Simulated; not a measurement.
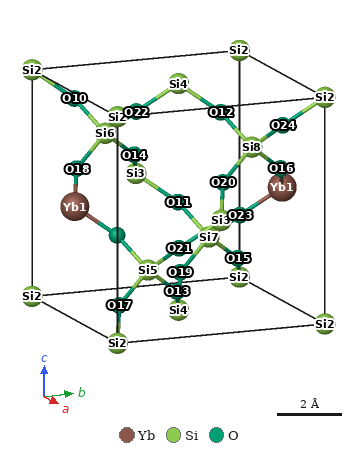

A defect cell of composition YbSi7O16, before the relaxation. Style: ball-and-stick. Shown: the cell of the calculation, slightly off an axis.

The calculation used an electronic-structure code, DFT PBE+U, scalar-relativistic, plane waves, PAW.

Input
```yaml
crystal:
  lattice:
    - [-5.0262973975, 5.0262973975, 0.0]
    - [5.0262973975, 5.0262973975, 0.0]
    - [0.0, 0.0, -7.3717410235]
  atoms:
    - { symbol: Yb, position: [0.5, 0.0, 0.5], spin: 1.0 }
    - { symbol: Si, position: [1.0, 0.0, 0.0] }
    - { symbol: Si, position: [1.0, 0.5, 0.5] }
    - { symbol: Si, position: [0.5, 0.5, 0.0] }
    - { symbol: Si, position: [0.75, 0.25, 0.25] }
    - { symbol: Si, position: [0.25, 0.25, 0.75] }
    - { symbol: Si, position: [0.25, 0.75, 0.25] }
    - { symbol: Si, position: [0.75, 0.75, 0.75] }
    - { symbol: O, position: [0.5787606955, 0.1712393045, 0.375] }
    - { symbol: O, position: [0.0787606955, 0.1712393045, 0.875] }
    - { symbol: O, position: [0.0787606955, 0.6712393045, 0.375] }
    - { symbol: O, position: [0.5787606955, 0.6712393045, 0.875] }
    - { symbol: O, position: [0.6712393045, 0.4212393045, 0.125] }
    - { symbol: O, position: [0.1712393045, 0.4212393045, 0.625] }
    - { symbol: O, position: [0.1712393045, 0.9212393045, 0.125] }
    - { symbol: O, position: [0.6712393045, 0.9212393045, 0.625] }
    - { symbol: O, position: [0.8287606955, 0.0787606955, 0.125] }
    - { symbol: O, position: [0.3287606955, 0.0787606955, 0.625] }
    - { symbol: O, position: [0.3287606955, 0.5787606955, 0.125] }
    - { symbol: O, position: [0.8287606955, 0.5787606955, 0.625] }
    - { symbol: O, position: [0.9212393045, 0.3287606955, 0.375] }
    - { symbol: O, position: [0.4212393045, 0.3287606955, 0.875] }
    - { symbol: O, position: [0.4212393045, 0.8287606955, 0.375] }
    - { symbol: O, position: [0.9212393045, 0.8287606955, 0.875] }
  host:
    lattice:
      - [-2.5131486988, 2.5131486988, 3.6858705117]
      - [2.5131486988, -2.5131486988, 3.6858705117]
      - [2.5131486988, 2.5131486988, -3.6858705117]
    atoms:
      - { symbol: Si, position: [0.0, 0.0, 0.0] }
      - { symbol: Si, position: [0.75, 0.25, 0.5] }
      - { symbol: O, position: [0.375, 0.217478609, 0.342478609] }
      - { symbol: O, position: [0.967478609, 0.625, 0.842478609] }
      - { symbol: O, position: [0.782521391, 0.125, 0.157521391] }
      - { symbol: O, position: [0.875, 0.032521391, 0.657521391] }
basis:
  ecutwfc: 420
  xc_grid: 2
kpoints:
  mp_grid: { grid: [2, 2, 2], shift: [0.5, 0.5, 0.5] }
hamiltonian:
  xc: pbe
  hubbard: { sites: [{ species: Yb, l: f, u_eff: 6.0 }] }
scf:
  occupations: { method: gaussian, width: 0.02 }
  lower_state_search: "off"
output:
  forces: true
  stress: false
  eigenvalues: true
  populations: true
  hubbard: { sites: [{ species: Yb, l: f }] }
  charged_corrections:
    defect_position: [0.5, 0.0, 0.5]
    epsilon: [[3.8795, 0.0, 0.0], [0.0, 3.8795, 0.0], [0.0, 0.0, 4.0911]]
  write_density: true
  write_potential: true
  elf: true
  volumetric_format: npy
magnetization:
  spin_polarized: true
relax:
  adjacent_minimum: "off"
  f_tol: 0.03
  max_steps: 40
checkpoint:
  read: start.run
  write: ck
  compress: false
  write_wavefunctions: false
  write_every: 100000
```

Launched with:
```bash
dft run input.yaml --threads 8 --pin off --max-ram 16384MiB --backend cpu --events-out ev --progress --plain --runs-dir out
```

What does the optimiser find from here?

Answer. Over 15 accepted moves (17 points after the start) the energy falls by 13.186 eV per cell of the calculation. Largest force component: 15 eV/Å at the start, 0.029 eV/Å at the end. The line search rejected the trial step at point 10 of the run, counted from 0. 1 step only repeated the SCF at the same geometry. The largest moves, 1.05 Å, are those of O11, O14, O20 and O21. O14 goes roughly along [−1 −1 0]. By element the largest moves are O 1.05 Å, Si 0.56 Å, Yb 0.01 Å. The lattice vectors keep their values. Some distances before and after: Yb1–O16 1.626 → 2.085 Å, Yb1–O23 1.626 → 2.078 Å, Si5–O17 1.626 → 1.647 Å, Si5–O9 1.626 → 1.607 Å. Among the angles between lasting bonds that change: Yb1–O16–Si8 146.8° → 123.5°, Yb1–O23–Si7 146.8° → 123.8°, Si3–O21–Si5 146.8° → 153.2°. The run may lie on a higher electronic state than the lowest, so the end point isn't shown to be the ground-state structure.

The end point in the same view:

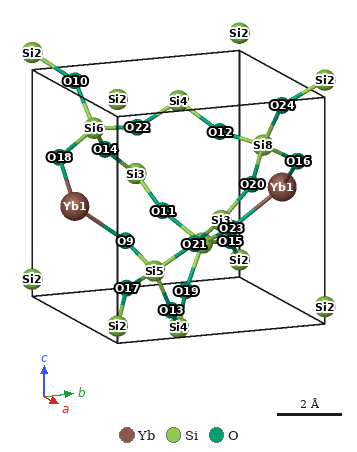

Limits of the set-up: the periodic images lie only 7.1 Å apart, so the values are limited by the cell's size.

The PBE+U relaxation behind this (24 atoms in its input) took 2.7 min of wall time on 8 threads of Arm Neoverse V2, with a peak memory of 1.2 GiB. The machine was shared, and the program was a development build.
